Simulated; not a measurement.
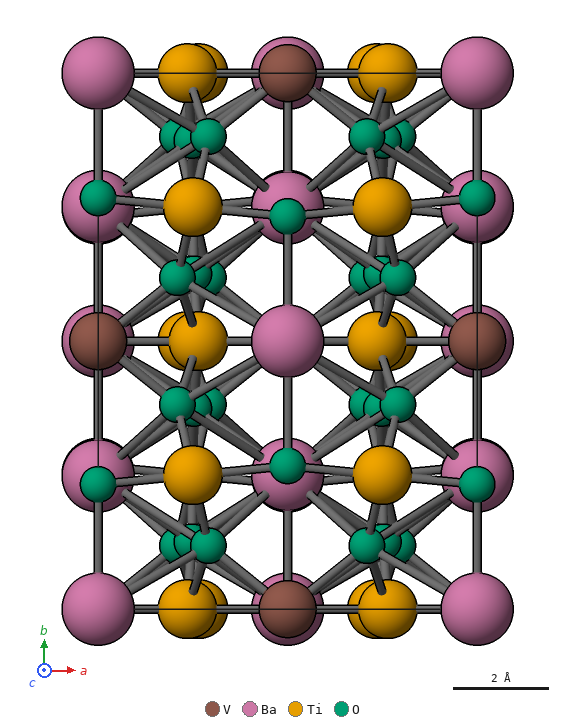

Drawn in the ball-and-stick manner and seen along the c axis. Atoms at the boundary of the conventional unit cell (the box) are drawn once for each face, edge or corner they touch.

Cell dimensions are a = 8.01 Å, b = 11.33 Å, c = 11.33 Å, α = 90.00°, β = 90.00°, γ = 90.00°.

Pairs joined by sticks: Ba–O up to 3.43 Å, O–Ti up to 2.44 Å, O–V up to 2.85 Å (cut-off distances).

The composition is Ba3Ti4VO12.

> State the lattice type.

Face-centred orthorhombic.

> What are the neighbours of Ba?

Each Ba has twelve O at about 2.6 to 3.2 Å. Not all metal-metal contacts are counted.

> Describe the environment of the V atoms.

Each V has five O in a distorted square pyramidal arrangement at about 1.8 to 2.2 Å. Not all metal-metal contacts are counted.

> What is the dimensionality of the bonded network?

The bonds build a three-dimensional framework.

The structure was taken from a structure as deposited in the Crystallography Open Database, repeated into a supercell with a point defect put in. The atoms were relaxed in a fixed cell with the program, DFT, PBE, plane-wave PAW, scalar-relativistic.

At this level of theory the cell isn't at rest (compressed, at 4 GPa), so its distances can differ from those at equilibrium, the more so the softer the solid.

Run time: the run behind this (20 atoms in its input) took 16 min (wall time) on one thread of Arm Neoverse V1, with a peak memory of 0.97 GiB. The command was `dft run input.yaml --threads 1 --pin off --max-ram 3072MiB --backend cpu --events-out ev --progress --plain --runs-dir out`. The host was shared, and the program was a development build.
